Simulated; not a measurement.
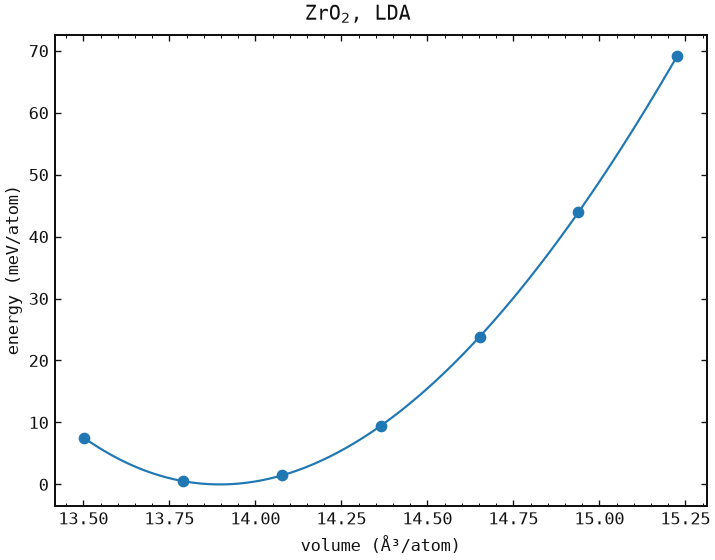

The figure shows the energy against volume for ZrO₂, space group I4_1/amd (No. 141).

Starting cell:
```yaml
crystal:
  lattice:
    - [-2.00760, 2.00760, 5.34589]
    - [2.00760, -2.00760, 5.34589]
    - [2.00760, 2.00760, -5.34589]
  atoms:
    - { symbol: Zr, position: [0.75000, 0.25000, 0.50000] }
    - { symbol: Zr, position: [0.00000, 0.00000, 0.00000] }
    - { symbol: O, position: [0.54839, 0.04839, 0.50000] }
    - { symbol: O, position: [0.95161, 0.45161, 0.50000] }
    - { symbol: O, position: [0.20161, 0.20161, 0.00000] }
    - { symbol: O, position: [0.79839, 0.79839, 0.00000] }
```

Calculation: all-electron LAPW DFT, no spin polarisation; energies at scaled volumes of the given cell, shape and fractions fixed, counted from the fit's minimum, third-order Birch-Murnaghan fit. Level: LDA.

| setting | value |
| --- | --- |
| k mesh | 9×9×9 |
| occupations | Fermi–Dirac |
| smearing width | 0.05 eV |
| potentials | all electron LAPW, scalar relativistic |
| program settings | basis error eV/atom 0.002 |

From this curve and the settings, what does the calculation give for the pressure at the same points?

The pressure falls from 6.25 GPa at volume 13.50 Å³/atom to −15.40 GPa at 15.23 Å³/atom, and changes sign near 13.90 Å³/atom.

| volume (Å³/atom) | pressure (GPa) |
| --- | --- |
| 13.50 | 6.25 |
| 13.79 | 1.61 |
| 14.08 | −2.55 |
| 14.36 | −6.30 |
| 14.65 | −9.66 |
| 14.94 | −12.69 |
| 15.23 | −15.40 |

Keep in mind: shape and atomic fractions are frozen while scaling, which makes layered, chain and framework solids too stiff.

Cost: the LDA equation of state behind this (6 atoms in its input) took 2.8 min of wall time on 4 threads of Arm Neoverse V2. The host was shared, and the program was a development build.
